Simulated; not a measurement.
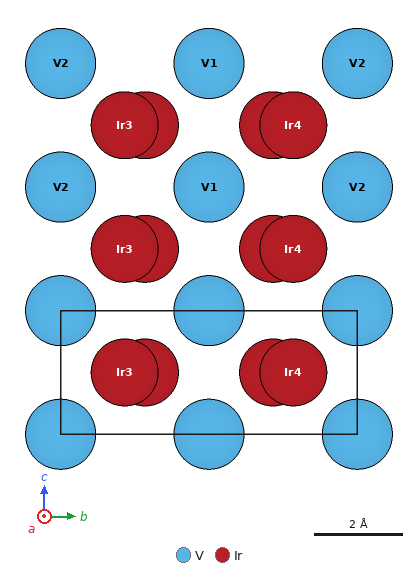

Starting structure of crystalline VIr (set up in Cmmm). The picture is a spheres-only view of the conventional cell (2 times the calculation's cell), repeated 1 × 1 × 3 with one cell outlined, seen along the a axis. Lengths and directions refer to the drawn axes.

Case: relaxed again under DFT PBE+D3(BJ), scalar-relativistic, plane waves, PAW.

Level of theory: DFT PBE+D3(BJ), scalar-relativistic, plane waves, PAW.

Input
```yaml
crystal:
  lattice:
    - [2.9095174909, -3.3765913553, 0.0]
    - [2.9095174909, 3.3765913553, 0.0]
    - [0.0, 0.0, 2.8126824459]
  atoms:
    - { symbol: V, position: [0.2962062564, 0.2962062564, 0.0] }
    - { symbol: V, position: [0.7037937436, 0.7037937436, 0.0] }
    - { symbol: Ir, position: [0.7841904608, 0.2158095392, 0.5] }
    - { symbol: Ir, position: [0.2158095392, 0.7841904608, 0.5] }
basis:
  ecutwfc: 420
kpoints:
  mp_grid: { grid: [10, 10, 14] }
hamiltonian:
  xc: pbe
  dispersion: d3bj
scf:
  occupations: { method: gaussian, width: 0.1 }
output:
  forces: true
  stress: true
  eigenvalues: true
relax:
  adjacent_minimum: "off"
  f_tol: 0.005
  max_steps: 50
  cell: { stress_tol: 0.05 }
```

> Predict the outcome.

Over 4 accepted moves (6 points after the start) the energy falls by 11.3 meV per atom. The largest force component goes from 0.001 to 0.00073 eV/Å. The pressure goes from −8.45 to 0.02 GPa. The line search rejected the trial step at point 1 of the run. The SCF was repeated once at an unchanged geometry on a basis and grid sized afresh for the cell, which shifted the energy by 0.3 meV per atom at most. The atoms keep their places relative to the cell (all moves are under 0.005 Å). The volume changes by −3.0 %, with a 5.819 → 5.763 Å (−1.0 %), b 6.753 → 6.683 Å (−1.0 %), c 2.813 → 2.783 Å (−1.0 %). Some distances before and after: Ir3–Ir4 2.915 → 2.881 Å, Ir3–Ir3 2.813 → 2.783 Å, V1–V1 2.813 → 2.783 Å, Ir3–Ir4 (another image) 2.946 → 2.918 Å. The space group stays Cmmm (No. 65).

The end point in the same view:

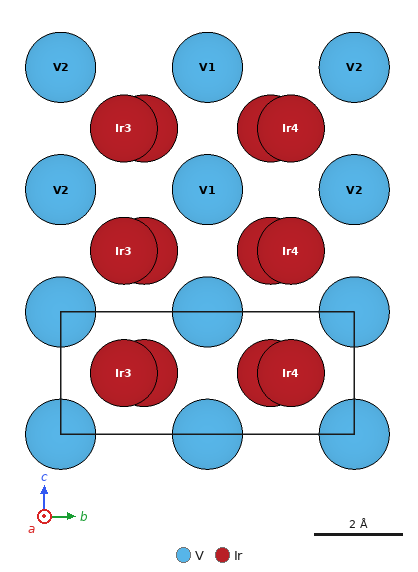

Cost: the PBE+D3(BJ) cell relaxation behind this (4 atoms in its input) took 2.7 min (wall time) on one thread (processor not recorded). The program was a development build.
